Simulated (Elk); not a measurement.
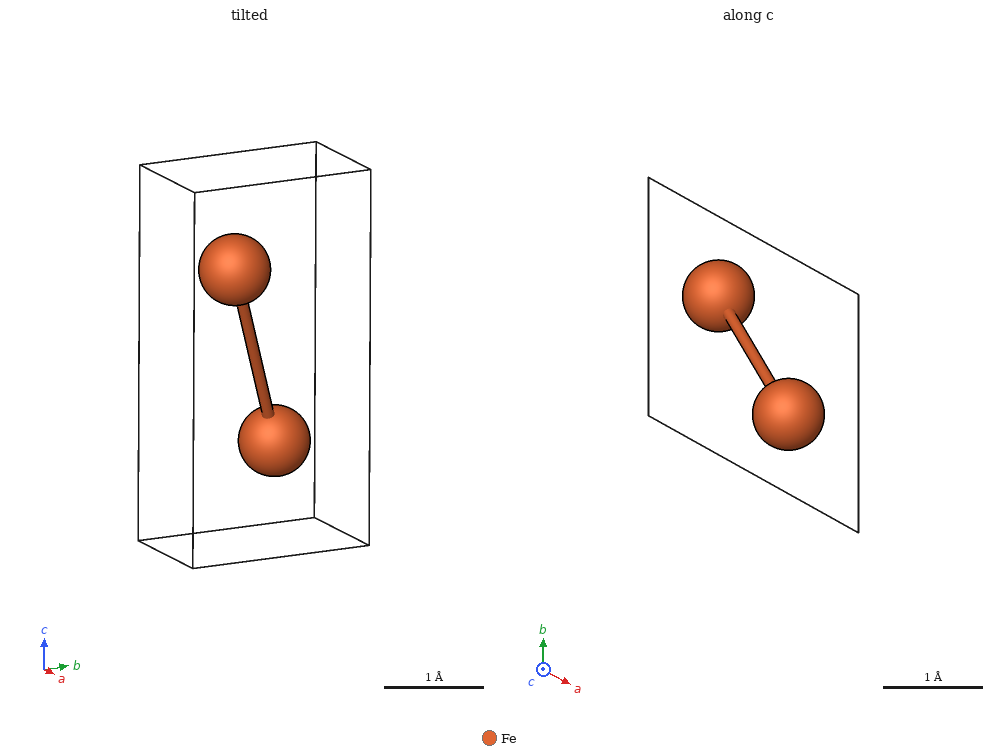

Structure drawing (ball-and-stick), viewed slightly off an axis and along the c axis. Lines trace the edges of the unit cell.

The cell is given by a = 2.434 Å, b = 2.413 Å, c = 3.842 Å, α = 89.57°, β = 88.85°, γ = 119.13°.

Q: How many atoms are there in one cell?

A: 2 (iron), counting shared atoms by their share.

Q: In how many dimensions do the bonds extend?

A: The bonds build a three-dimensional framework.

Q: What pseudo-symmetry does the cell have?

A: Strictly the space group is P-1 (No. 2, within 0.01 Å). It is a distorted form of a primitive hexagonal structure, space group P6_3/mmc (No. 194) within 0.25 Å: hexagonal close-packed (Mg type).

Starting structure: a structure listed in the Materials Project. The cell was then strained or its atoms displaced on purpose. It went into a calculation with Elk.

Run time: the Elk run behind this (2 atoms in its input) took 7.4 min of wall time on one thread of Arm Neoverse N1. Command: `OMP_NUM_THREADS=1 elk`. The host was shared, so the time is rough.
